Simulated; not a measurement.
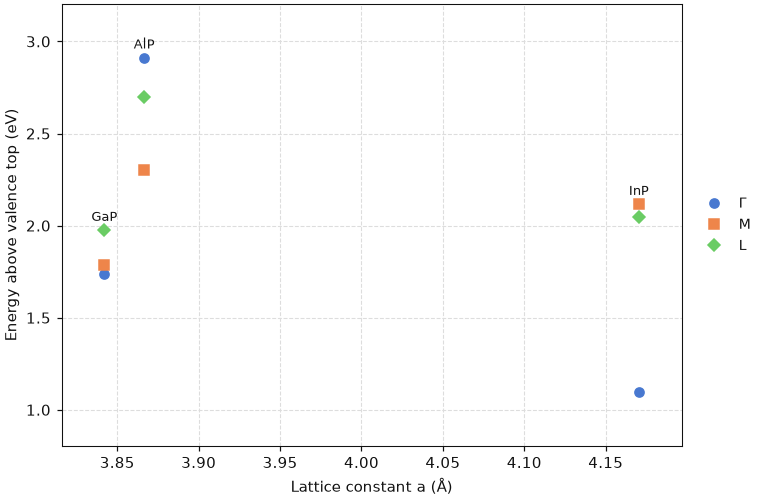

Lowest conduction level at each named k point, counted from the valence-band top at Γ, for three wurtzite crystals against the lattice constant, each in a cell relaxed with r2SCAN. All by the program with r2SCAN, without spin-orbit coupling, no moments; potentials: built-in PAW set.

Question: How does the value at Γ change from Al to In?

Answer: AlP 2.91, GaP 1.74 and InP 1.10 eV: it falls at each step to the heavier element.

```
compound  a (Å)   k mesh  Γ (eV)  M (eV)  L (eV)
     GaP  3.842  12×12×4    1.74    1.78    1.98
     AlP  3.867  12×12×4    2.91    2.30    2.70
     InP  4.170  12×12×4    1.10    2.12    2.05
```

The PAW data sets were made with another functional. LDA, GGA and most meta-GGA functionals understate gaps. The usual form of GaP is zincblende. The usual form of AlP is zincblende. InP: spin-orbit coupling is left out, which matters for In. The usual form of InP is zincblende.

Cost: 3 timed runs behind this (r2SCAN single point; inputs of 4 atoms) took 2.5 to 12 s of wall time each, on 2 to 4 threads of various AMD EPYC and Arm Neoverse processors. The hosts were shared with other jobs. The program was a development build.
